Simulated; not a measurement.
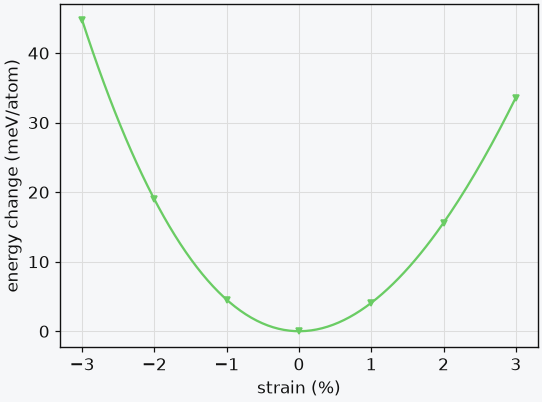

The plot gives the computed energy change against strain.

Method: energy, stress and cell of a relaxed crystal along a series of strains, atoms and what the cell freedom names relaxed within the symmetry; stress is positive in compression; plane waves with PAW datasets, Γ-centred k mesh; energies extrapolated to zero smearing. Level: PBEsol, no spin polarisation.

**For which of these solids was it computed?**
A. HfN, P6_3/mmc (No. 194), 11.4 Å³/atom, strain kind biaxial ab
B. PtSe₂, P-3m1 (No. 164), 19.9 Å³/atom, strain kind isotropic
C. Ge, Fd-3m (No. 227), 22.8 Å³/atom, strain kind uniaxial c

B, PtSe₂: energy change from 0.00 meV/atom to 44.74 meV/atom. The others give: HfN, energy change from 0 meV/atom to 176 meV/atom; Ge, energy change from 0.00 meV/atom to 23.19 meV/atom.

For Ge, limits of the calculation: a crossing between the sampled k points may be missed; the gap is small or closes, and spin-orbit coupling could change it.

For HfN, limits of the calculation: given cell holds a small stress on this mesh.

Run times: 21 timed runs behind this (inputs of 3 to 4 atoms) needed 19 s to 3.1 min of wall time each (median 97 s), on one thread of various Arm Neoverse and Intel Xeon processors. The hosts were shared with other jobs. The program was a development build.
